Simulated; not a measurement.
System: TiSi₂, space group Cmcm (No. 63).

Starting cell:
```
CELL_PARAMETERS angstrom
3.51705 0.00000 0.00000
0.00000 13.34825 0.00000
0.00000 0.00000 3.55562
ATOMIC_POSITIONS crystal
Ti 0.50000 0.60248 0.75000
Ti 0.00000 0.89752 0.25000
Ti 0.00000 0.10248 0.75000
Ti 0.50000 0.39752 0.25000
Si 0.50000 0.94001 0.75000
Si 0.00000 0.55999 0.25000
Si 0.00000 0.75028 0.75000
Si 0.50000 0.74972 0.25000
Si 0.00000 0.44001 0.75000
Si 0.50000 0.05999 0.25000
Si 0.50000 0.25028 0.75000
Si 0.00000 0.24972 0.25000
```

Input of one of the runs behind the figure:
```
crystal:
  lattice:
    - [3.5170495811, 0.0, 0.0]
    - [0.0, 13.3482479992, 0.0]
    - [0.0, 0.0, 3.5556151774]
  atoms:
    - { symbol: Ti, position: [0.5, 0.6024827428, 0.75] }
    - { symbol: Ti, position: [0.0, 0.8975172572, 0.25] }
    - { symbol: Ti, position: [0.0, 0.1024827428, 0.75] }
    - { symbol: Ti, position: [0.5, 0.3975172572, 0.25] }
    - { symbol: Si, position: [0.5, 0.9400136829, 0.75] }
    - { symbol: Si, position: [0.0, 0.5599863171, 0.25] }
    - { symbol: Si, position: [0.0, 0.7502801977, 0.75] }
    - { symbol: Si, position: [0.5, 0.7497198023, 0.25] }
    - { symbol: Si, position: [0.0, 0.4400136829, 0.75] }
    - { symbol: Si, position: [0.5, 0.0599863171, 0.25] }
    - { symbol: Si, position: [0.5, 0.2502801977, 0.75] }
    - { symbol: Si, position: [0.0, 0.2497198023, 0.25] }
basis:
  ecutwfc: 420
kpoints:
  mp_grid: { grid: [10, 4, 10] }
hamiltonian:
  xc: pbesol
scf:
  occupations: { method: gaussian, width: 0.1 }
output:
  forces: true
  stress: true
  eigenvalues: true
  write_density: true
  write_potential: true
  elf: true
  volumetric_format: npy
```

Launched with:
```bash
dft run input.yaml --threads 1 --pin off --max-ram 2560MiB --backend cpu --events-out ev --progress --plain --runs-dir out
```

Method: energy, stress and cell of a relaxed crystal along a series of strains, atoms and what the cell freedom names relaxed within the symmetry; plane waves with PAW datasets, Γ-centred k mesh; energies extrapolated to zero smearing. Level: PBEsol, no spin polarisation.

```tsv
setting	value
wave cutoff	420 eV
k mesh	10×4×10
occupations	Gaussian
smearing width	0.1 eV
strain kind	biaxial in the ab plane
cell freedom	length and tilt of c free
```

What does the calculation give for the energy change against strain? The strain takes the values −6, −4, −2, 0, 2, 4, 6 %.

The energy rises on both sides of the starting structure, which is therefore a minimum along this path. The energy change is 98.23 meV/atom at strain −6 % and 73.72 meV/atom at 6 %; the lowest computed point is at strain 0 % (0.00 meV/atom). The solid is metallic at every point.

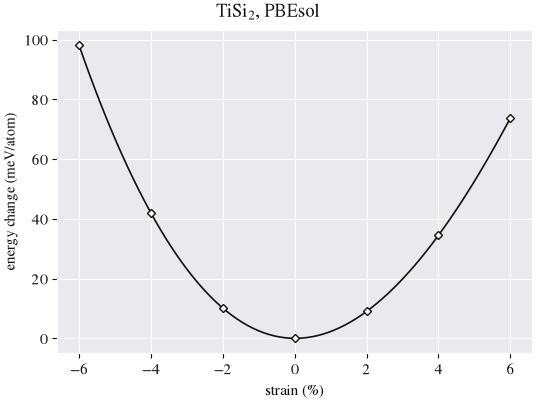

Wall times with 12 atoms in the input: PBEsol single point, 38 s on one thread of Intel Xeon 6975P-C (Granite Rapids); PBEsol cell relaxation (6 runs), 97 s to 2.2 min each on one thread of AMD EPYC 9R45 (Zen 5). Each time covers all that its run computed. The hosts were shared, and the program was a development build.
